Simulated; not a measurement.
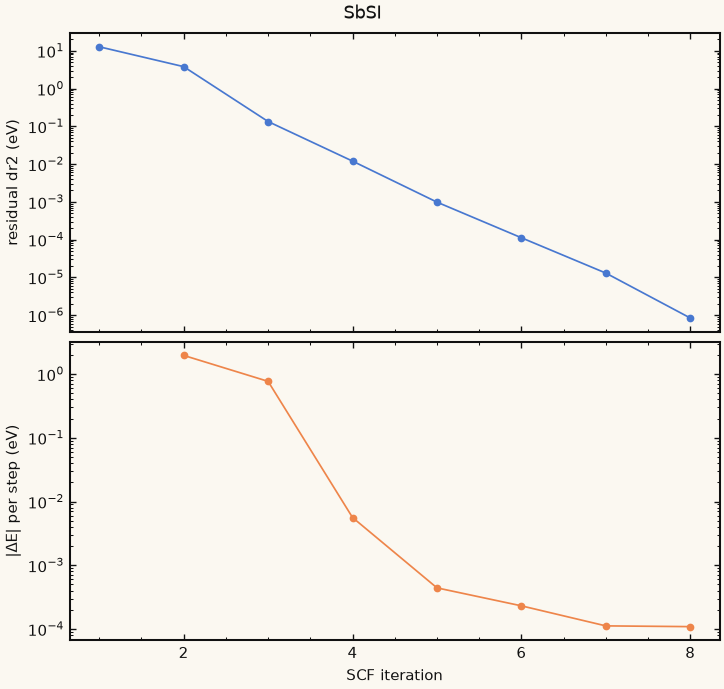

Convergence history. SCF iterations of a calculation: density residual dr2, step-to-step change of the Harris–Foulkes energy. The run: SbSI (Pnma, 12 atoms in the cell), by DFT, PBE with spin-orbit coupling, plane waves, PAW; cutoff 420 eV, 4×6×4 k-mesh, fixed occupations.

It did not finish: the time limit cut it off after 8 iterations. The residual is still falling at the last step (down to 8 × 10⁻⁷). The residual starts near 10 and ends near 8 × 10⁻⁷ eV.

Cost: the run behind this (12 atoms in its input) was stopped at its time limit after 2.7 min of wall time on 4 threads of Arm Neoverse V2, with a peak memory of 5 GiB. The host was shared, and the program was a development build.
